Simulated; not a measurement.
A series of calculations on MnHg

### Relaxation

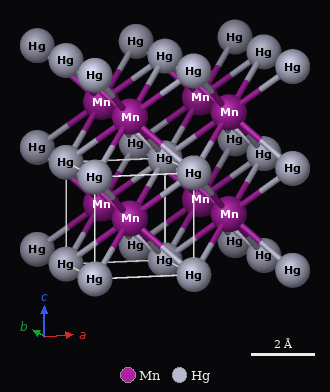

This is the input geometry for a relaxation of crystalline MnHg (set up in Pm-3m). Style: ball-and-stick. Shown: the cell of the calculation, repeated 2 × 2 × 2 with one cell outlined, slightly off an axis.

Computed with DFT PBEsol, scalar-relativistic, plane waves, PAW.

The input:
```yaml
crystal:
  lattice:
    - [3.315, 0.0, 0.0]
    - [0.0, 3.315, 0.0]
    - [0.0, 0.0, 3.315]
  atoms:
    - { symbol: Mn, position: [0.5, 0.5, 0.5], spin: 4.23 }
    - { symbol: Hg, position: [0.0, 0.0, 0.0] }
basis:
  ecutwfc: 420
kpoints:
  mp_grid: { grid: [12, 12, 12] }
hamiltonian:
  xc: pbesol
scf:
  occupations: { method: gaussian, width: 0.1 }
output:
  forces: true
  stress: true
  eigenvalues: true
  populations: true
magnetization:
  spin_polarized: true
relax:
  adjacent_minimum: "off"
  f_tol: 0.005
  max_steps: 80
  cell: { stress_tol: 0.05 }
```

> What does the optimiser find from here?

No atom moves by more than 0.005 Å relative to the cell. The volume changes by −6.7 %, with a = b = c 3.315 → 3.239 Å (−2.3 %). Among the contacts that change: Mn1–Hg2 2.871 → 2.805 Å. The space group stays Pm-3m (No. 221). Over 3 accepted moves (4 points after the start) the energy falls by 39.7 meV per cell of the calculation. All forces vanish by symmetry, so only the cell relaxes. Pressure: −4.84 GPa at the start and 0.03 GPa at the end. At 1 point the geometry stayed and the basis and grid were re-selected for the new cell (energy shift of 0.8 meV per cell of the calculation at most each time).

After the run, drawn alike:

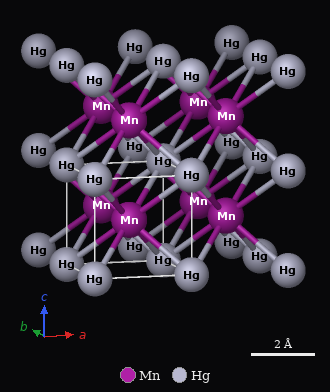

### A change

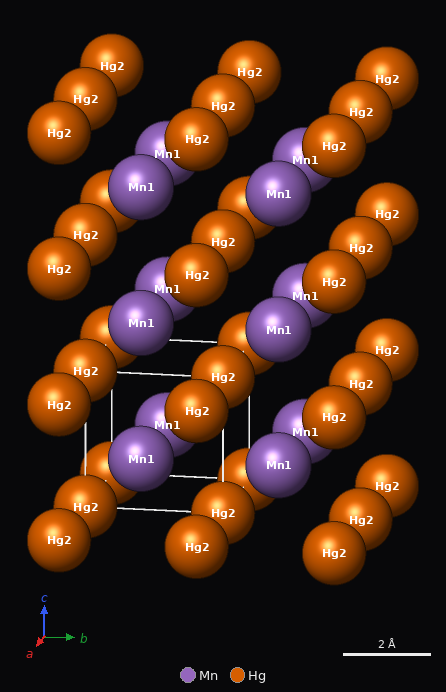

The starting point is a crystal of MnHg (set up in Pm-3m). A spheres-only model of the cell of the calculation, repeated 2 × 2 × 3 with one cell outlined, seen slightly off an axis.

Computed with DFT PBEsol, scalar-relativistic, plane waves, PAW. (plane-wave cutoff 420 eV; k-point mesh 14 × 14 × 14; occupations gaussian; smearing width 0.1 eV; collinear spin)

Now this is done to it. Strain along c alone, −4.5 %, is applied. Symmetry leaves the atoms no freedom, so this is a single point.

Input file:
```yaml
crystal:
  lattice:
    - [3.2394203488, 0.0, 0.0]
    - [0.0, 3.2394203488, 0.0]
    - [0.0, 0.0, 3.0936464331]
  atoms:
    - { symbol: Mn, position: [0.5, 0.5, 0.5], spin: 4.04 }
    - { symbol: Hg, position: [0.0, 0.0, 0.0] }
basis:
  ecutwfc: 420
kpoints:
  mp_grid: { grid: [14, 14, 14] }
hamiltonian:
  xc: pbesol
scf:
  occupations: { method: gaussian, width: 0.1 }
output:
  forces: true
  stress: true
  eigenvalues: true
  populations: true
magnetization:
  spin_polarized: true
```

> What does the calculation give for the changed structure?

It costs 11.5 meV per atom. Pressure: 0.1 GPa before, 4.9 GPa after. The principal stresses (compression positive) are 5.2 GPa along c and 4.7 GPa across it. All forces vanish by symmetry. The absolute magnetisation per cell goes from 3.95 to 3.81 μB (net moment 3.71 and 3.58 μB). Among the bonded contacts that change: Mn–Mn 3.239 → 3.094 to 3.239 Å, Hg–Hg 3.239 → 3.094 to 3.239 Å, Hg–Mn 2.805 → 2.764 Å. The space group (tolerance 0.01 Å) goes from Pm-3m (No. 221) to P4/mmm (No. 123).

Drawn alike, the variant:

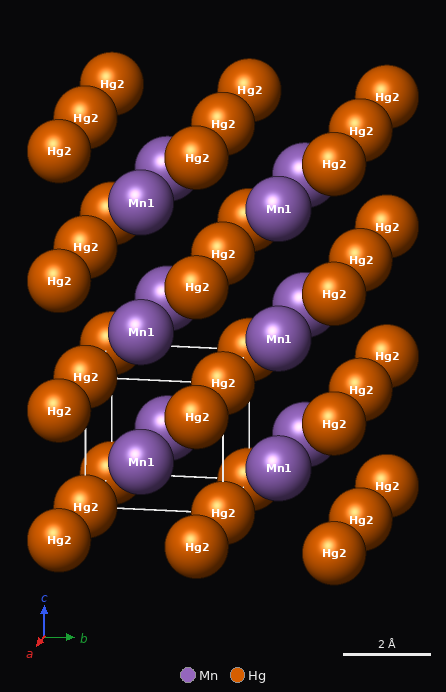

### Series

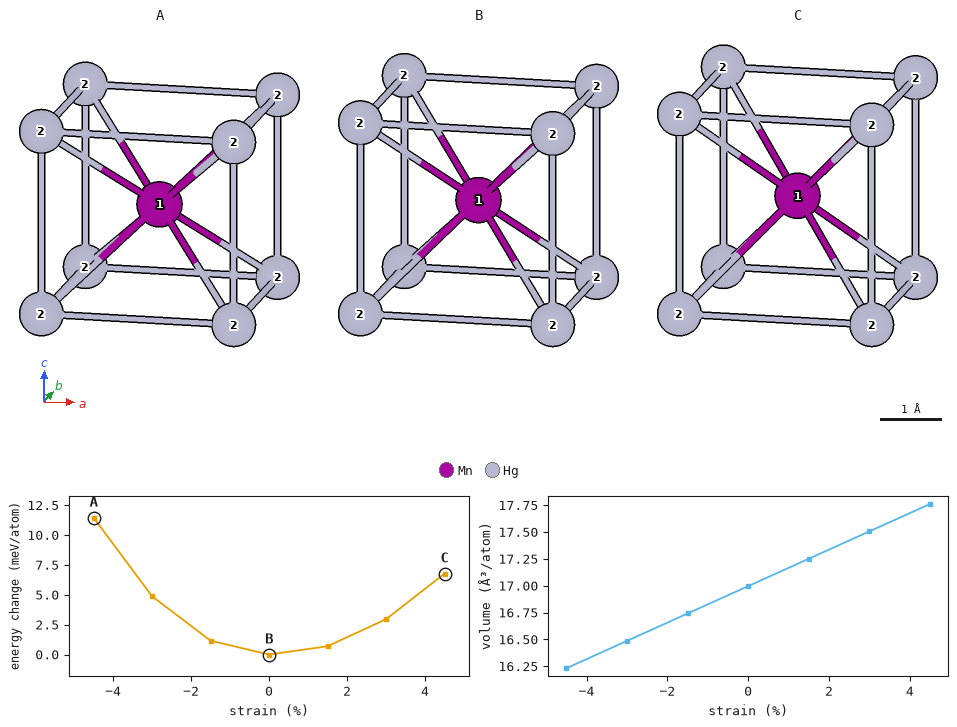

Members of a series of calculations on crystalline MnHg (set up in Pm-3m), marked on the first curve. Style: ball-and-stick. Shown: the cell of the calculation, slightly off an axis.

The calculation used an electronic-structure code, DFT PBEsol, scalar-relativistic, plane waves, PAW. (plane-wave cutoff 420 eV; k-point mesh 14 × 14 × 14; occupations gaussian; smearing width 0.1 eV; collinear spin)

Question: Which kind of strain is it, and how does the structure respond?

Answer: Strain along c alone, the other axes held, atoms relaxed. A (strain −4.5 %): energy change 11.5 meV/atom, volume 16.23 Å³ per atom. B (strain 0.0 %): energy change 0.0 meV/atom, volume 17.00 Å³ per atom. C (strain 4.5 %): energy change 6.8 meV/atom, volume 17.76 Å³ per atom. The rest compares A with C. The drawn cell changes as follows: a = b unchanged at 3.239 Å, c 3.094 → 3.385 Å (+9.4 %); the volume changes by +9.4 %. Some distances before and after: Mn–Mn 3.094 → 3.385 Å, Hg–Hg 3.094 → 3.385 Å, Hg–Mn 2.764 → 2.848 Å.

Wall times with 2 atoms in the input, where recorded: PBEsol single point (7 runs), 20 to 23 s each on one thread (processor not recorded); PBEsol cell relaxation, 51 s on one thread of Arm Neoverse V1. Launch command of the longest: `dft run input.yaml --threads 1 --pin off --max-ram 2560MiB --backend cpu --events-out ev --progress --plain --runs-dir out`. Each time covers all that its run computed. Some hosts were shared with other jobs. The program was a development build.
